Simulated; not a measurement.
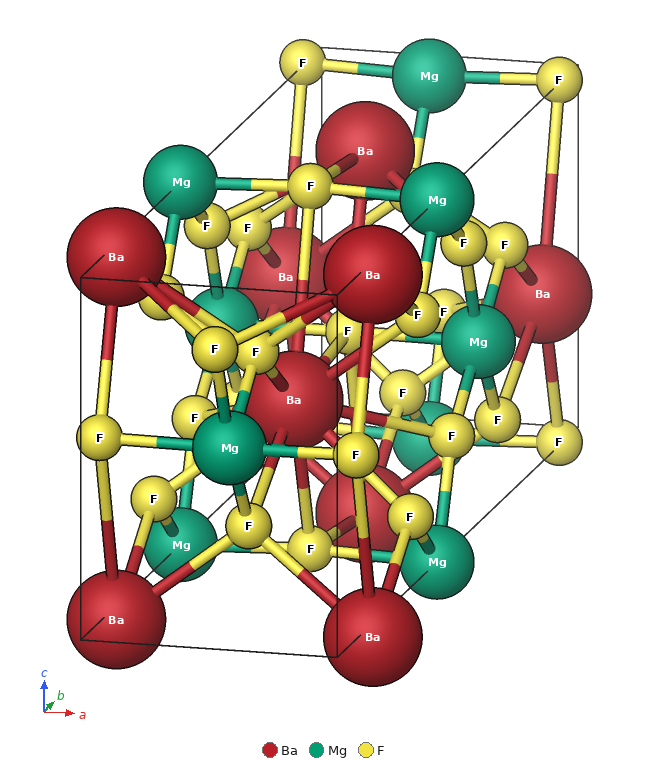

The figure gives a ball-and-stick picture of the atoms, viewed slightly off an axis. The parallelepiped is the conventional unit cell. Cell: a = 4.14 Å, b = 14.55 Å, c = 5.84 Å, α = 90.00°, β = 90.00°, γ = 90.00°.

The structure is a measured structure from the Crystallography Open Database, scaled to 101.6 % of the listed volume; no relaxation was done. An electronic-structure calculation with the program was run on it.

Summary of the structure:

Answer. Chemical formula BaMgF$_{4}$. The lattice is base-centred orthorhombic and the space group Cmc2_1 (No. 36). One cell contains 4 Ba, 4 Mg, 16 F, 24 atoms in all. Ba bonds to eleven F at about 2.6 to 3.3 Å. Mg is linked to six F in a distorted octahedral arrangement at about 1.9 to 2.1 Å. Numbers of contacts at bonding distance: F 4 to 5 (mean 4.2). With all bonds counted the structure is a three-dimensional framework. Leaving out the bonds to Ba, what remains is MgF4 layers parallel to (010).

Electronic-structure method: DFT, PAW plane waves, PBEsol, spin-orbit. Parameters: an energy cutoff of 420 eV, k-points about 0.32 Å⁻¹ apart, cold smearing of 0.082 eV, no moments seeded, so the run stays non-magnetic, spinor wavefunctions.

Classify it as metallic or gapped, with the value.

Answer. An insulator at this level, with a gap of 6.93 eV on the k-mesh.

What are the atomic charges by Bader's partition?

Answer. Ba +1.70 e; Mg +1.77 e; F -0.88 to -0.85 e.

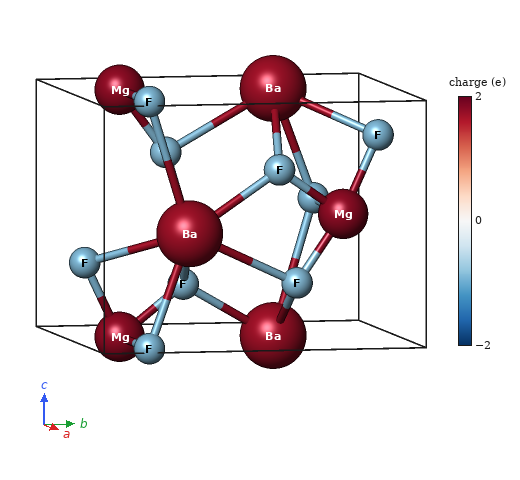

The atoms coloured by those charges. The run's cell of 12 atoms is drawn, so axes and origin can differ from the first picture.

Do the forces and the stress vanish for this geometry?

Answer. No. The largest force is 0.14 eV/Å, on F. The pressure is -1.4 GPa, so the cell would contract.

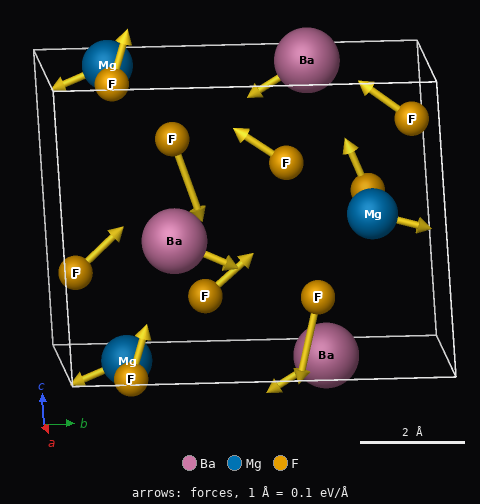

The forces as arrows. The run's cell of 12 atoms is drawn, so axes and origin can differ from the first picture.

Cost: the run behind this (12 atoms in its input) took 2.8 min of wall time on 4 threads (processor not recorded). The program was a development build.
